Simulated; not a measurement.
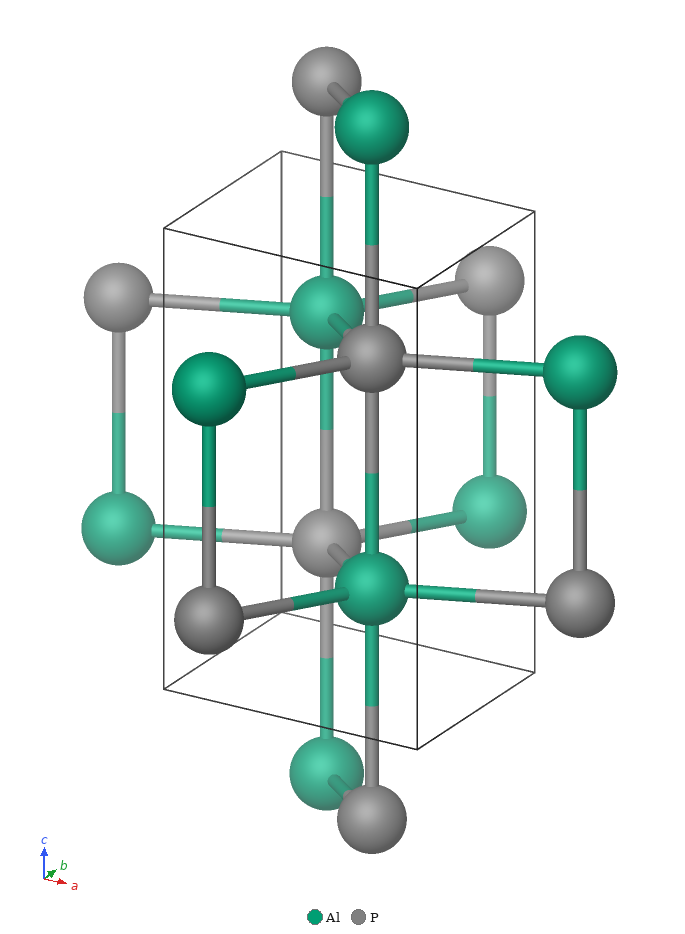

Structure drawing (ball-and-stick), viewed slightly off an axis. Lines trace the edges of the conventional unit cell. Outside the box, the atoms bonded to those within are drawn.

The box has a = 3.601 Å, b = 3.601 Å, c = 4.483 Å, α = 90.00°, β = 90.00°, γ = 120.00°.

The composition is AlP.

### Space group?

P6_3/mmc (No. 194), with Al on 2d and P on 2c.

### What is P bonded to?

Five Al in a distorted trigonal bipyramidal arrangement at about 2.1 to 2.2 Å.

### What is the coordination of Al?

Each Al has five P in a distorted trigonal bipyramidal arrangement at about 2.1 to 2.2 Å.

### How do the bonded atoms link up through the crystal?

The bonds build a three-dimensional framework.

The cell started as a structure listed in the Materials Project, with elements exchanged, so it need not be a known form of the compound. The cell was then strained or its atoms displaced on purpose. It went into a calculation with the program.

At this level of theory the cell isn't at rest (compressed, at 89 GPa), so its distances can differ from those at equilibrium, the more so the softer the solid.

The PBE single point behind this (4 atoms in its input) took 5.2 s on one thread (processor not recorded). The program was a development build.
